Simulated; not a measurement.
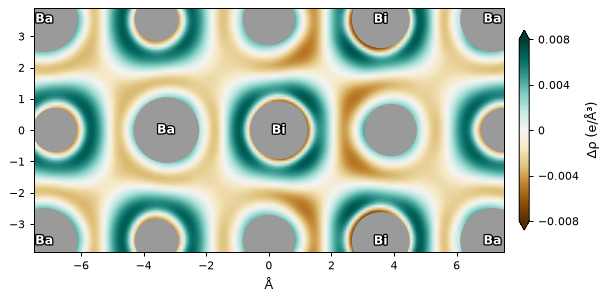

Ba$_{2}$ZnBi$_{2}$: difference of two self-consistent densities at the same geometry, ρ(r2SCAN) − ρ(PBEsol), on the (100) plane of the conventional cell. Grey discs cover the cores, where the PAW densities can't be compared. Cores are masked to 1.0 Å (Ba), 0.8 Å (Zn) and 0.9 Å (Bi).

Space group Ibam. Spin-orbit coupling, left out here, splits and shifts the levels of such heavy elements, by tenths of an eV up to several eV.

Both runs: unnamed code, scalar-relativistic, plane waves and PAW, same cutoff, k-points and PAW files (made with PBE).

```cif
data_structure
_symmetry_space_group_name_H-M 'P 1'
_symmetry_Int_Tables_number 1
_cell_length_a 7.2800
_cell_length_b 14.3250
_cell_length_c 7.0890
_cell_angle_alpha 90.000
_cell_angle_beta 90.000
_cell_angle_gamma 90.000
_cell_volume 739.28
loop_
_atom_site_label
_atom_site_type_symbol
_atom_site_fract_x
_atom_site_fract_y
_atom_site_fract_z
_atom_site_occupancy
Ba1 Ba 0.29327 0.36413 0.00000 1
Ba2 Ba 0.79327 0.86413 0.50000 1
Ba3 Ba 0.20673 0.13587 0.50000 1
Ba4 Ba 0.70673 0.63587 0.00000 1
Ba5 Ba 0.70673 0.36413 0.50000 1
Ba6 Ba 0.20673 0.86413 0.00000 1
Ba7 Ba 0.79327 0.13587 0.00000 1
Ba8 Ba 0.29327 0.63587 0.50000 1
Zn1 Zn 0.50000 0.00000 0.25000 1
Zn2 Zn 0.00000 0.50000 0.75000 1
Zn3 Zn 0.50000 0.00000 0.75000 1
Zn4 Zn 0.00000 0.50000 0.25000 1
Bi1 Bi 0.28871 0.11373 0.00000 1
Bi2 Bi 0.78871 0.61373 0.50000 1
Bi3 Bi 0.21129 0.38627 0.50000 1
Bi4 Bi 0.71129 0.88627 0.00000 1
Bi5 Bi 0.71129 0.11373 0.50000 1
Bi6 Bi 0.21129 0.61373 0.00000 1
Bi7 Bi 0.78871 0.38627 0.00000 1
Bi8 Bi 0.28871 0.88627 0.50000 1
```

What differs between the two levels of theory?

Answer. Against PBEsol, and outside the masked cores, the largest gain, 0.008 e/Å³, lies 1.3 Å from a bismuth nucleus, and the largest loss lies at the edge of the masked core of Zn.
- Bader charges are Ba +1.18, Zn +0.01 and Bi −1.19 e with PBEsol and Ba +1.28, Zn +0.10 and Bi −1.33 e with r2SCAN.
- At this volume the pressure is −1 GPa with PBEsol and 1 GPa with r2SCAN.
- The gap on the mesh is 0.10 eV with PBEsol and 0.36 eV with r2SCAN.

Run times: 3.7 min (r2SCAN) and 2.9 min (base cell), on 2 threads of Arm Neoverse N1 (shared host).
